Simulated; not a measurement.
```
Fe Co
1.0
     5.91009    0.00000    0.00000
     0.00000    5.91009    0.00000
     0.00000    0.00000    5.91009
Fe Co
15 1
Direct
  0.50000 0.50000 0.50000
  0.50000 0.00000 0.50000
  0.50000 0.50000 0.00000
  0.00000 0.50000 0.50000
  0.50000 0.00000 0.00000
  0.00000 0.00000 0.50000
  0.00000 0.50000 0.00000
  0.24704 0.24704 0.24704
  0.24704 0.75296 0.24704
  0.24704 0.24704 0.75296
  0.75296 0.24704 0.24704
  0.75296 0.75296 0.24704
  0.24704 0.75296 0.75296
  0.75296 0.24704 0.75296
  0.75296 0.75296 0.75296
  0.00000 0.00000 0.00000
```

Space group Pm-3m; a structure from a database of computed crystals, not necessarily the ambient phase; changed on purpose from its base cell (volume × 1.10, shape and atoms relaxed); computed pressure about −14 GPa in this cell; spin-polarised.

Computed with an electronic-structure code, DFT r2SCAN, scalar-relativistic, plane waves, PAW.

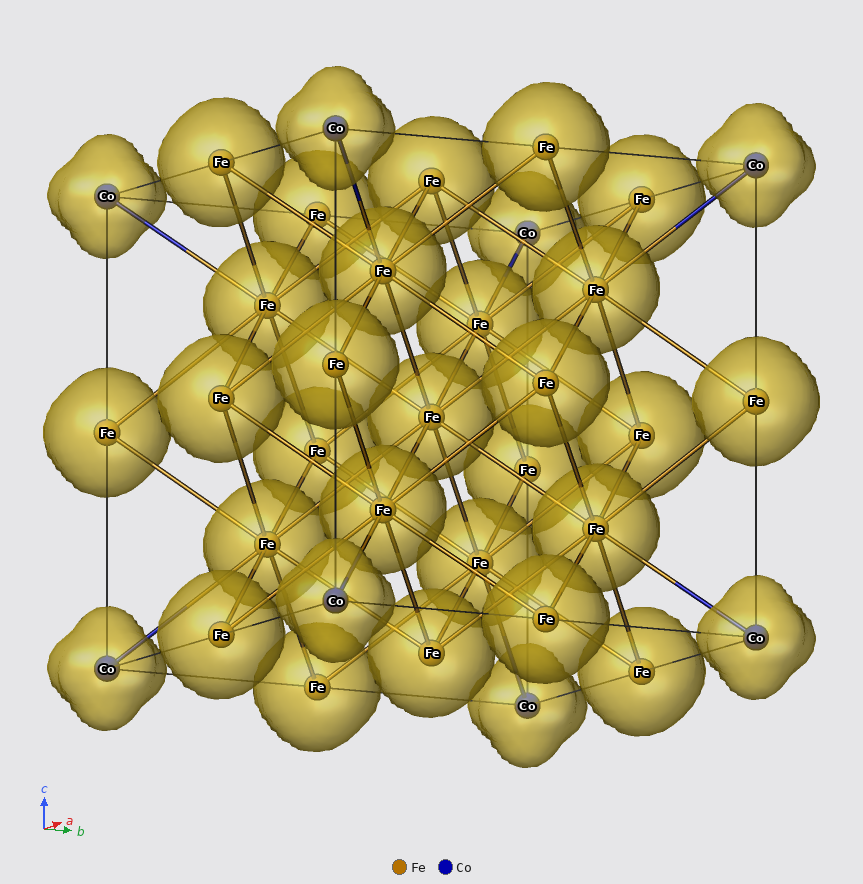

Fe$_{15}$Co. Isosurfaces of the spin density (up minus down) at +0.3 (yellow) and −0.3 e/Å³ (cyan), seen at an oblique angle. Sticks mark near contacts.

### Where is the spin, and how is it ordered?

The largest spin moments sit on Fe: +2.9 μB (×15); Co: +2.0 μB in one cell of 16 atoms: parallel moments (a ferromagnetic arrangement) in this solution. The cell of the calculation (16 atoms) carries 43.2 μB of net spin moment. Only one sign reaches the isovalue.

Run time: the r2SCAN relaxation behind this (16 atoms in its input) needed 2.5 min on 4 threads of Intel Xeon 6975P-C (Granite Rapids), with a peak memory of 3.1 GiB. Command: `dft run input.yaml --threads 4 --pin off --max-ram 10240MiB --backend cpu --events-out ev --progress --plain --runs-dir out`. The host was shared, so the time is rough. The program was a development build.
